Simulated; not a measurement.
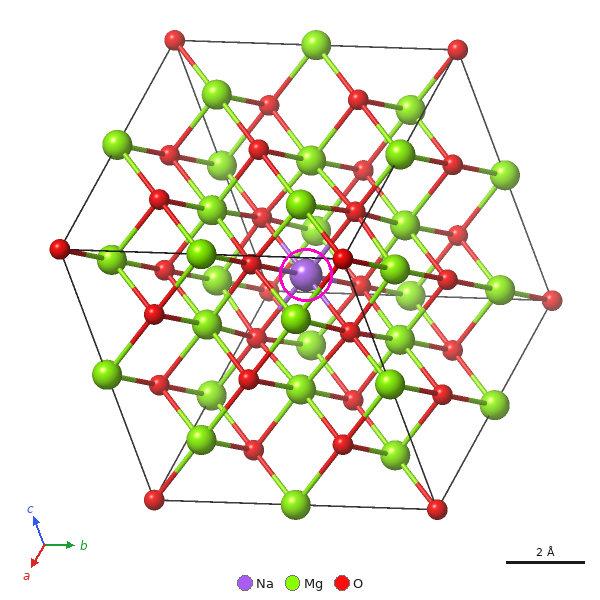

We look at a ball-and-stick model of the crystal from a general direction. The parallelepiped is the supercell. The host is MgO, in a cell of 32 sites, and the cell is neutral. A ring marks the defect's site.

### Where does the cell differ from the host, and how?

Sodium on a magnesium site (a substitutional impurity). It is bonded to six O in an octahedral arrangement at about 2.2 Å.

Theory: DFT PBEsol, scalar-relativistic, plane waves, PAW. Numerical settings: plane-wave cutoff 420 eV, a 2×2×2 k-point grid, Gaussian smearing of 0.02 eV, collinear spins.

### Does the cell have a net magnetic moment?

Yes, a net moment of 1.0 μB per cell in this solution.

The atoms were relaxed in the host's cell with the program, DFT PBEsol, scalar-relativistic, plane waves, PAW.

Run time: the PBEsol relaxation behind this (32 atoms in its input) needed 16 s (wall time) on 8 threads of Arm Neoverse V1, with a peak memory of 1.1 GiB. The machine was shared with other jobs. The program was a development build.
